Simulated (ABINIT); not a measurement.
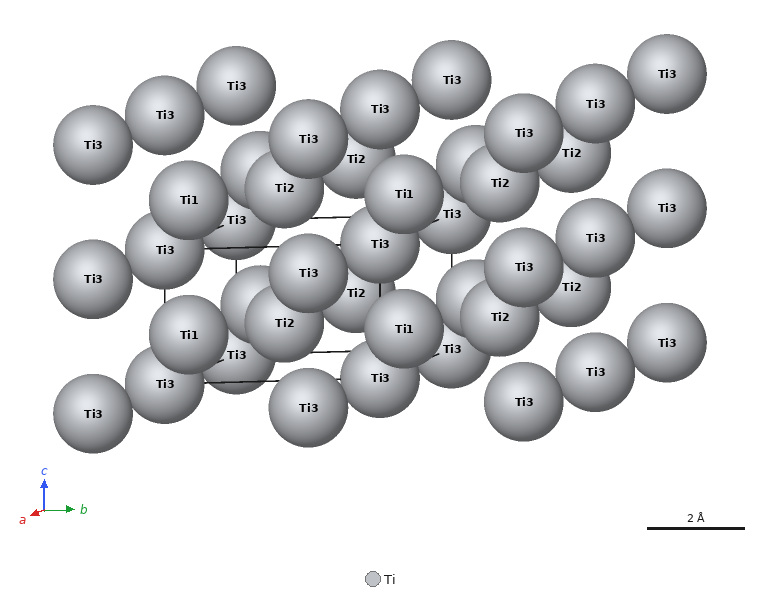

Fig. 1: The structure (spheres-only view of the cell of the calculation, repeated 2 × 2 × 2, seen slightly off an axis; atoms are numbered from 1 in the order of the input). An atom can appear more than once, as a periodic image.

Single-point calculation of Ti

Ti (P6/mmm, 3 atoms in the cell), computed with Kohn-Sham DFT of a periodic cell, PBEsol, PseudoDojo NC SR PBEsol v0.4.1 standard, no spin polarisation (ABINIT 10.8.3).

The structure derives from a Materials Project entry.

The program's output
```
.Version 10.8.3 of ABINIT
 Symmetries : space group P6/m m m (#191); Bravais hP (primitive hexag.)
================================================================================
 Values of the parameters that define the memory need of the present run
     intxc =       0    ionmov =       0      iscf =       7    lmnmax =       6
     lnmax =       6     mgfft =      54  mpssoang =       3    mqgrid =    3001
     natom =       3  nloc_mem =       1    nspden =       1   nspinor =       1
    nsppol =       1      nsym =      24    n1xccc =    2501    ntypat =       1
    occopt =       3   xclevel =       2
       mpw =        4528          nfft =       93312          nkpt =          40
================================================================================
================================================================================

--------------------------------------------------------------------------------
------------- Echo of variables that govern the present computation ------------
--------------------------------------------------------------------------------
 -outvars: echo values of preprocessed input variables --------
            acell      1.0000000000E+00  1.0000000000E+00  1.0000000000E+00 Bohr
              amu      4.78800000E+01
             ecut      4.20000000E+01 Hartree
           enunit           2
              ixc     -116133
         kptrlatt        7    0    0      0    7    0      0    0    9
          kptrlen      4.80674487E+01
            natom           3
            nband          22
            ngfft          54      54      32
             nkpt          40
            nstep         100
             nsym          24
           ntypat           1
           occopt           3
        prtebands           0
           prteig           0
           prtelf           1
           prtpot           1
         prtvclmb           1
           prtvha           1
            prtwf           0
            rprim      8.6310875383E+00  0.0000000000E+00  0.0000000000E+00
                      -4.3155437692E+00  7.4747410705E+00  0.0000000000E+00
                       0.0000000000E+00  0.0000000000E+00  5.3408276316E+00
          spgroup         191
           tolvrs      1.00000000E-10
           tsmear      1.83747000E-03 Hartree
            typat      1  1  1
           xangst      2.2836874137E+00  1.3184875431E+00  1.4131221340E+00
                      -1.7639285067E-11  2.6369750862E+00  1.4131221340E+00
                      -8.4513411594E-17  1.4638152280E-16  0.0000000000E+00
            xcart      4.3155437691E+00  2.4915803568E+00  2.6704138158E+00
                      -3.3333417834E-11  4.9831607137E+00  2.6704138158E+00
                      -1.5970720188E-16  2.7662098799E-16  0.0000000000E+00
             xred      6.6666666667E-01  3.3333333333E-01  5.0000000000E-01
                       3.3333333333E-01  6.6666666667E-01  5.0000000000E-01
                       0.0000000000E+00  3.7007434154E-17  0.0000000000E+00
            znucl       22.00000

================================================================================

 chkinp: Checking input parameters for consistency.

================================================================================
== DATASET  1 ==================================================================

--- !DatasetInfo
iteration_state: {dtset: 1, }
dimensions: {natom: 3, nkpt: 40, mband: 22, nsppol: 1, nspinor: 1, nspden: 1, mpw: 4528, }
cutoff_energies: {ecut:  42.0, pawecutdg:  -1.0, }
electrons: {nelect:   3.60000000E+01, charge:   0.00000000E+00, occopt:   3.00000000E+00, tsmear:   1.83747000E-03, }
meta: {optdriver: 0, ionmov: 0, optcell: 0, iscf: 7, paral_kgb: 0, }
...

 Real(R)+Recip(G) space primitive vectors, cartesian coordinates (Bohr,Bohr^-1):
 R(1)=  8.6310875  0.0000000  0.0000000  G(1)=  0.1158603  0.0668919  0.0000000
 R(2)= -4.3155438  7.4747411  0.0000000  G(2)=  0.0000000  0.1337839  0.0000000
 R(3)=  0.0000000  0.0000000  5.3408276  G(3)=  0.0000000  0.0000000  0.1872369
 Unit cell volume ucvol=  3.4456427E+02 bohr^3
 Angles (23,13,12)=  9.00000000E+01  9.00000000E+01  1.20000000E+02 degrees

 getcut: wavevector=  0.0000  0.0000  0.0000  ngfft=  54  54  32
         ecut(hartree)=     42.000   => boxcut(ratio)=   2.05377

--- Pseudopotential description ------------------------------------------------
- pspini: atom type   1  psp file is ./Ti.upf
12 -116133 2 -1 1586                          pspcod,pspxc,lmax,lloc,mmax
     nproj     2     2     2

   1.59507380E+03                                ecore*ucvol(ha*bohr**3)
--------------------------------------------------------------------------------

================================================================================

--- !BeginCycle
iteration_state: {dtset: 1, }
solver: {iscf: 7, nstep: 100, nline: 4, wfoptalg: 0, }
tolerances: {tolvrs: 1.00E-10, }
...

     iter   Etot(hartree)      deltaE(h)  residm     vres2
 ETOT  1  -177.72455722368    -1.777E+02 1.435E-01 1.996E+02
 ETOT  2  -177.73546976237    -1.091E-02 1.992E-02 1.170E+03
 ETOT  3  -177.71704832112     1.842E-02 1.590E-02 1.493E+03
 ETOT  4  -177.88951396004    -1.725E-01 5.603E-03 1.015E+02
 ETOT  5  -177.90267533400    -1.316E-02 5.879E-03 6.568E+00
 ETOT  6  -177.90348586898    -8.105E-04 5.322E-03 1.512E+00
 ETOT  7  -177.90371788053    -2.320E-04 4.086E-03 6.702E-03
 ETOT  8  -177.90373475366    -1.687E-05 3.279E-03 8.316E-04
 ETOT  9  -177.90374097138    -6.218E-06 2.819E-03 3.810E-05
 ETOT 10  -177.90374335660    -2.385E-06 1.159E-03 1.765E-04
 ETOT 11  -177.90374435619    -9.996E-07 1.762E-03 6.859E-05
 ETOT 12  -177.90374478041    -4.242E-07 4.387E-04 1.145E-05
 ETOT 13  -177.90374495906    -1.787E-07 9.345E-04 3.169E-06
 ETOT 14  -177.90374503691    -7.785E-08 2.512E-04 6.716E-07
 ETOT 15  -177.90374507098    -3.406E-08 4.543E-04 5.027E-07
 ETOT 16  -177.90374508624    -1.526E-08 1.935E-04 3.198E-09
 ETOT 17  -177.90374509307    -6.832E-09 2.110E-04 3.441E-08
 ETOT 18  -177.90374509612    -3.049E-09 1.415E-04 5.717E-07
 ETOT 19  -177.90374509755    -1.429E-09 1.739E-04 5.186E-07
 ETOT 20  -177.90374509822    -6.663E-10 9.660E-05 5.179E-07
 ETOT 21  -177.90374509858    -3.588E-10 1.605E-04 7.268E-08
 ETOT 22  -177.90374509860    -1.808E-11 6.963E-05 1.183E-06
 ETOT 23  -177.90374509872    -1.214E-10 1.449E-04 7.148E-07
 ETOT 24  -177.90374509881    -9.541E-11 7.084E-05 2.545E-07
 ETOT 25  -177.90374509883    -2.223E-11 1.282E-04 1.878E-07
 ETOT 26  -177.90374509885    -1.930E-11 7.076E-05 5.382E-08
 ETOT 27  -177.90374509882     3.664E-11 1.114E-04 3.826E-07
 ETOT 28  -177.90374509887    -5.295E-11 6.936E-05 1.257E-08
 ETOT 29  -177.90374509887    -7.674E-13 9.533E-05 7.646E-09
 ETOT 30  -177.90374509887    -3.467E-12 6.670E-05 9.952E-09
 ETOT 31  -177.90374509887     3.467E-12 8.957E-05 8.430E-10
 ETOT 32  -177.90374509888    -4.292E-12 6.299E-05 2.376E-10
 ETOT 33  -177.90374509888    -1.450E-12 8.458E-05 4.239E-11

 At SCF step   33       vres2   =  4.24E-11 < tolvrs=  1.00E-10 =>converged.

 Compute ELF
--------------------------------------------------------------------------------

 Compute kinetic energy density

 Compute gradient of the electron density
 Electron Localization Function (ELF) [min:0;max:1]
)     Maximum=    8.6161E-01  at reduced coord.    0.3333    0.6667    0.6875
)     Minimum=    1.8455E-04  at reduced coord.    0.0000    0.0000    0.0000
   Integrated=    1.2275E+02

--------------------------------------------------------------------------------
 End of ELF section

 Cartesian components of stress tensor (hartree/bohr^3)
  sigma(1 1)=  1.26075261E-04  sigma(3 2)=  0.00000000E+00
  sigma(2 2)=  1.26075260E-04  sigma(3 1)=  0.00000000E+00
  sigma(3 3)=  1.23608441E-04  sigma(2 1)=  9.07137073E-14

--- !ResultsGS
iteration_state: {dtset: 1, }
comment   : Summary of ground state results
lattice_vectors:
- [  8.6310875,   0.0000000,   0.0000000, ]
- [ -4.3155438,   7.4747411,   0.0000000, ]
- [  0.0000000,   0.0000000,   5.3408276, ]
lattice_lengths: [   8.63109,    8.63109,    5.34083, ]
lattice_angles: [ 90.000,  90.000, 120.000, ] # degrees, (23, 13, 12)
lattice_volume:   3.4456427E+02
convergence: {deltae: -1.450E-12, res2:  4.239E-11, residm:  8.458E-05, diffor: null, }
etotal    :  -1.77903745E+02
entropy   :   0.00000000E+00
fermie    :   3.66816372E-01
cartesian_stress_tensor: # hartree/bohr^3
- [  1.26075261E-04,   9.07137073E-14,   0.00000000E+00, ]
- [  9.07137073E-14,   1.26075260E-04,   0.00000000E+00, ]
- [  0.00000000E+00,   0.00000000E+00,   1.23608441E-04, ]
pressure_GPa:  -3.6851E+00
xred      :
- [  6.6667E-01,   3.3333E-01,   5.0000E-01, Ti]
- [  3.3333E-01,   6.6667E-01,   5.0000E-01, Ti]
- [  0.0000E+00,   3.7007E-17,   0.0000E+00, Ti]
cartesian_forces: # hartree/bohr
- [  3.11970561E-29,  -1.65106597E-28,  -0.00000000E+00, ]
- [ -2.33977921E-29,   1.45593999E-28,  -0.00000000E+00, ]
- [ -7.79926403E-30,   1.95125978E-29,  -0.00000000E+00, ]
force_length_stats: {min:   2.10135669E-29, max:   1.68028107E-28, mean:   1.12167923E-28, }
...

 Integrated electronic density in atomic spheres:
 ------------------------------------------------
 Atom  Sphere_radius  Integrated_density
    1        2.00000          9.55413816
    2        2.00000          9.55413816
    3        2.00000          9.45665230
================================================================================

 ----iterations are completed or convergence reached----

 Mean square residual over all n,k,spin=   31.742E-08; max=  84.582E-06
 reduced coordinates (array xred) for    3 atoms
       0.666666666667      0.333333333333      0.500000000000
       0.333333333333      0.666666666667      0.500000000000
       0.000000000000      0.000000000000      0.000000000000
 rms dE/dt=  6.2788E-28; max dE/dt=  1.5483E-27; dE/dt below (all hartree)
    1      -0.000000000000      0.000000000000      0.000000000000
    2       0.000000000000     -0.000000000000      0.000000000000
    3       0.000000000000      0.000000000000      0.000000000000

 cartesian coordinates (angstrom) at end:
    1      2.28368741373052     1.31848754307529     1.41312213404320
    2     -0.00000000001764     2.63697508615057     1.41312213404320
    3     -0.00000000000000     0.00000000000000     0.00000000000000

 cartesian forces (hartree/bohr) at end:
    1      0.00000000000000    -0.00000000000000    -0.00000000000000
    2     -0.00000000000000     0.00000000000000    -0.00000000000000
    3     -0.00000000000000     0.00000000000000    -0.00000000000000
 frms,max,avg= 7.4848056E-29 1.6510660E-28   0.000E+00  0.000E+00  0.000E+00 h/b

 cartesian forces (eV/Angstrom) at end:
    1      0.00000000000000    -0.00000000000000    -0.00000000000000
    2     -0.00000000000000     0.00000000000000    -0.00000000000000
    3     -0.00000000000000     0.00000000000000    -0.00000000000000
 frms,max,avg= 3.8488418E-27 8.4901226E-27   0.000E+00  0.000E+00  0.000E+00 e/A
 length scales=  1.000000000000  1.000000000000  1.000000000000 bohr
              =  0.529177210544  0.529177210544  0.529177210544 angstroms
 Fermi (or HOMO) energy (hartree) =   0.36682   Average Vxc (hartree)=  -0.43477
 Eigenvalues (hartree) for nkpt=  40  k points:
 kpt#   1, nband= 22, wtk=  0.00227, kpt=  0.0000  0.0000  0.0000 (reduced coord)
  -1.71342   -1.70391   -1.69763   -0.84753   -0.84753   -0.84378   -0.84378   -0.83295
  -0.82552   -0.82245   -0.82122   -0.82122    0.14256    0.29473    0.34080    0.34080
   0.34450    0.34450    0.36603    0.39228    0.41503    0.41503
      occupation numbers for kpt#   1
   2.00000    2.00000    2.00000    2.00000    2.00000    2.00000    2.00000    2.00000
   2.00000    2.00000    2.00000    2.00000    2.00000    2.00000    2.00000    2.00000
   1.99999    1.99999    1.20963    0.00000    0.00000    0.00000
 prteigrs : prtvol=0 or 1, do not print more k-points.

 Fermi (or HOMO) energy (eV) =   9.98158   Average Vxc (eV)= -11.83072
 Eigenvalues (   eV  ) for nkpt=  40  k points:
 kpt#   1, nband= 22, wtk=  0.00227, kpt=  0.0000  0.0000  0.0000 (reduced coord)
 -46.62448  -46.36569  -46.19489  -23.06249  -23.06249  -22.96052  -22.96052  -22.66580
 -22.46345  -22.38007  -22.34641  -22.34641    3.87925    8.02000    9.27365    9.27365
   9.37435    9.37435    9.96030   10.67460   11.29366   11.29366
 prteigrs : prtvol=0 or 1, do not print more k-points.

--- !EnergyTerms
iteration_state     : {dtset: 1, }
comment             : Components of total free energy in Hartree
kinetic             :  7.04232479433281E+01
hartree             :  3.59628053597903E+01
xc                  : -2.59261587957974E+01
Ewald energy        : -1.28112254736452E+02
psp_core            :  4.62924903180674E+00
local_psp           : -1.36237969371016E+02
non_local_psp       :  1.35814482741017E+00
internal            : -1.77902935740930E+02
'-kT*entropy'       : -8.09357946733131E-04
total_energy        : -1.77903745098876E+02
total_energy_eV     : -4.84100752249208E+03
band_energy         : -2.16049941373202E+01
...

 Cartesian components of stress tensor (hartree/bohr^3)
  sigma(1 1)=  1.26075261E-04  sigma(3 2)=  0.00000000E+00
  sigma(2 2)=  1.26075260E-04  sigma(3 1)=  0.00000000E+00
  sigma(3 3)=  1.23608441E-04  sigma(2 1)=  9.07137073E-14

-Cartesian components of stress tensor (GPa)         [Pressure= -3.6851E+00 GPa]
- sigma(1 1)=  3.70926223E+00  sigma(3 2)=  0.00000000E+00
- sigma(2 2)=  3.70926222E+00  sigma(3 1)=  0.00000000E+00
- sigma(3 3)=  3.63668589E+00  sigma(2 1)=  2.66888941E-09

== END DATASET(S) ==============================================================
================================================================================

 -outvars: echo values of variables after computation  --------
            acell      1.0000000000E+00  1.0000000000E+00  1.0000000000E+00 Bohr
           etotal     -1.7790374510E+02
            fcart      3.1197056121E-29 -1.6510659687E-28 -0.0000000000E+00
                      -2.3397792091E-29  1.4559399906E-28 -0.0000000000E+00
                      -7.7992640302E-30  1.9512597812E-29 -0.0000000000E+00
            rprim      8.6310875383E+00  0.0000000000E+00  0.0000000000E+00
                      -4.3155437692E+00  7.4747410705E+00  0.0000000000E+00
                       0.0000000000E+00  0.0000000000E+00  5.3408276316E+00
           strten      1.2607526058E-04  1.2607526042E-04  1.2360844105E-04
                       0.0000000000E+00  0.0000000000E+00  9.0713707338E-14
           xangst      2.2836874137E+00  1.3184875431E+00  1.4131221340E+00
                      -1.7639285067E-11  2.6369750862E+00  1.4131221340E+00
                      -8.4513411594E-17  1.4638152280E-16  0.0000000000E+00
             xred      6.6666666667E-01  3.3333333333E-01  5.0000000000E-01
                       3.3333333333E-01  6.6666666667E-01  5.0000000000E-01
                       0.0000000000E+00  3.7007434154E-17  0.0000000000E+00
 Calculation completed.
```

This output came from the following input.

Input file
```
# Pseudopotentials
pp_dirpath "./"
pseudos "Ti.upf"

# Structure
acell 3*1.0
rprim
     8.6310875383     0.0000000000     0.0000000000
    -4.3155437692     7.4747410705     0.0000000000
     0.0000000000     0.0000000000     5.3408276316
ntypat 1
znucl 22
natom 3
typat 1 1 1
xred
     0.6666666667     0.3333333333     0.5000000000
     0.3333333333     0.6666666667     0.5000000000
     0.0000000000     0.0000000000     0.0000000000

# Plane-wave basis
ecut 42.0

# k points
kptopt 1
ngkpt 7 7 9
nshiftk 1
shiftk 0.0 0.0 0.0

# Exchange and correlation
ixc -116133

# Bands and occupations
nband 22
occopt 3
tsmear 0.00183747

# SCF cycle
nstep 100
tolvrs 1.0e-10

# Output
iomode 3
prtwf 0
prteig 0
prtebands 0
enunit 2
prtden 1
prtvha 1
prtvclmb 1
prtpot 1
prtelf 1
```

Launched with:
```bash
abinit run.abi > log 2>&1
```

Key numbers

```json
{"quantity": "outcome", "value": "converged"}
{"quantity": "space group (tolerance 0.01 Å)", "value": "P6/mmm (191)"}
{"quantity": "electrons treated", "value": "36"}
{"quantity": "free energy", "value": "−4841.0075 eV"}
{"quantity": "Fermi energy", "value": "9.982 eV"}
{"quantity": "gap on the k-point mesh", "value": "none (metallic)"}
{"quantity": "pressure", "value": "−3.69 GPa"}
{"quantity": "largest force (length of the vector)", "value": "under 0.001 eV/Å"}
{"quantity": "hardware", "value": "1 thread of Intel Xeon (Granite Rapids), 128 GiB of memory available, shared host"}
{"quantity": "wall time", "value": "4.1 min"}
{"quantity": "peak memory", "value": "0.14 GiB"}
```
